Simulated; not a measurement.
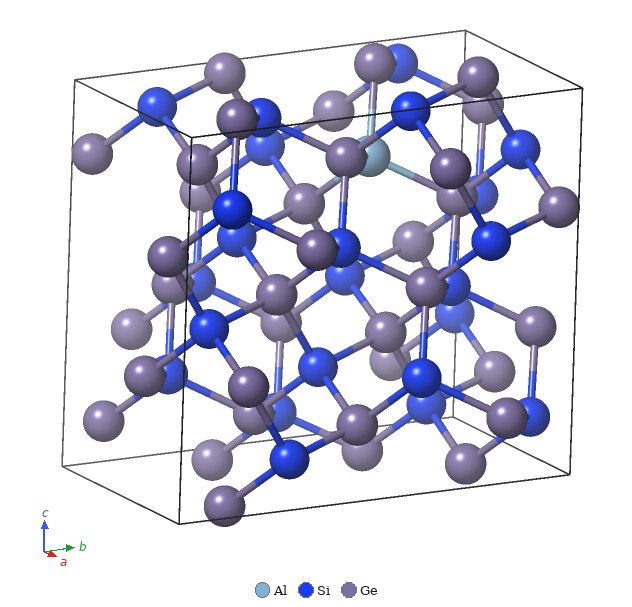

Shown here is a ball-and-stick view of the crystal, taken slightly off an axis. The edges of the simulation cell are marked. Cell: a = 10.226 Å, b = 10.226 Å, c = 10.226 Å, α = 83.80°, β = 83.80°, γ = 83.80°.

The formula is AlSi₂₃Ge₂₄. The atoms follow space group R3 (No. 146); the Bravais lattice is rhombohedral (trigonal R). In the cell are 1 Al, 23 Si, 24 Ge, which makes 1 formula unit. Al is surrounded by four Ge in a tetrahedral arrangement at about 2.5 Å. Around each Si lie four Ge in a tetrahedral arrangement at about 2.4 Å. Counting contacts within bonding distance, the coordination numbers are Ge 4. The bonds build a three-dimensional framework.

The initial geometry was a structure listed in the Materials Project, repeated into a supercell with a point defect put in. The atoms were relaxed in a fixed cell with DFT PBE, scalar-relativistic, plane waves, PAW.

A run of the PBE relaxation behind this (48 atoms in its input) took 3.4 min on 4 threads of Arm Neoverse N1, with a peak memory of 2.8 GiB. The host was shared, and the program was a development build.
